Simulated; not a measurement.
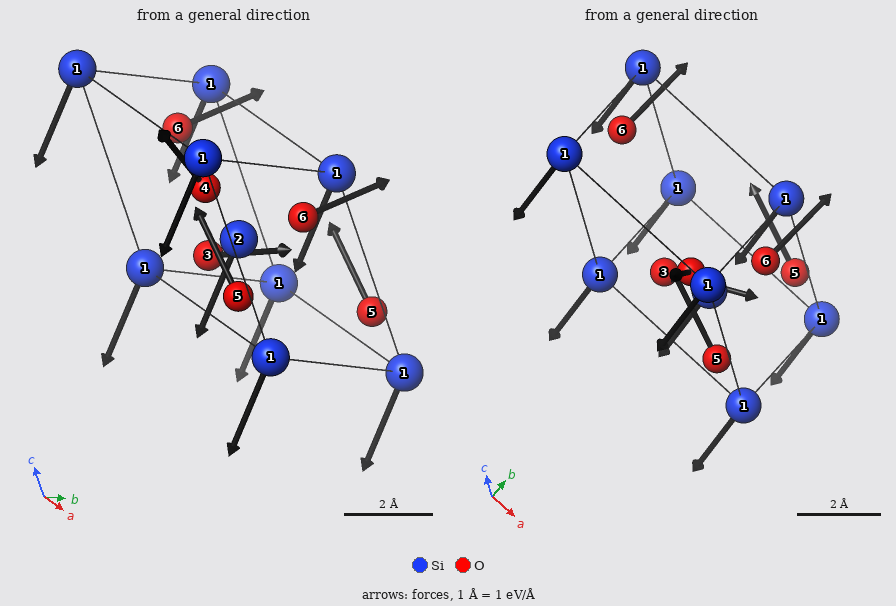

Structure drawing (spheres-only), viewed from two general directions. One cell (the run's own, in a reduced setting) is framed, with atoms on its boundary repeated. The arrows are the computed forces on the atoms.

System: SiO$_{2}$. Method: DFT PBEsol, scalar-relativistic, plane waves, PAW; a kinetic-energy cutoff of 420 eV, k-points about 0.22 Å⁻¹ apart, Gaussian smearing of 0.05 eV, no spin polarisation.

> Has this structure been optimised to equilibrium?

No. The atoms still feel forces of up to about 2.2 eV/Å, far above a usual threshold of 0.01 to 0.03 eV/Å.

> What is the average force on each element?

Mean magnitudes: about Si 2.1 eV/Å, O 2.2 eV/Å.

The structure was taken from a structure as deposited in the Crystallography Open Database. The cell was then strained or its atoms displaced on purpose. It was run through an electronic-structure code as a DFT input.

Time and hardware: the PBEsol single point behind this (6 atoms in its input) needed 1.9 s of wall time on 4 threads of Intel Xeon 6975P-C (Granite Rapids), with a peak memory of 0.47 GiB. The host was shared with other jobs. The program was a development build.
